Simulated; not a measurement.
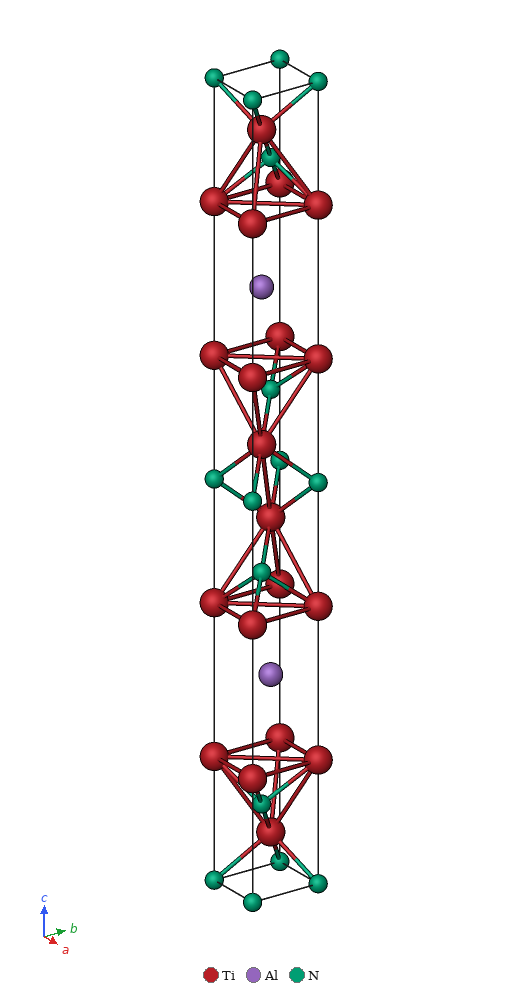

An orthographic ball-and-stick view of the structure, slightly off an axis. The edges of the conventional unit cell are marked. Cell: a = 2.993 Å, b = 2.993 Å, c = 23.465 Å, α = 90.00°, β = 90.00°, γ = 120.00°.

Its composition is Ti4AlN3. The symmetry is that of P6_3/mmc (No. 194), on a primitive hexagonal lattice. Atoms per cell: 16 (8 Ti, 2 Al, 6 N).

Its origin is a structure as deposited in the Crystallography Open Database. Earlier steps of the study, as a rule a relaxation of our own, may have changed the cell and positions, so they can lie some per cent off the listed ones. It was run through an electronic-structure code as a DFT input.

Cost: the PBE single point behind this (16 atoms in its input) needed 30 s on 4 threads of Intel Xeon at 2.5 GHz (Skylake/Cascade Lake), with a peak memory of 1.2 GiB. The host was shared, and the program was a development build.
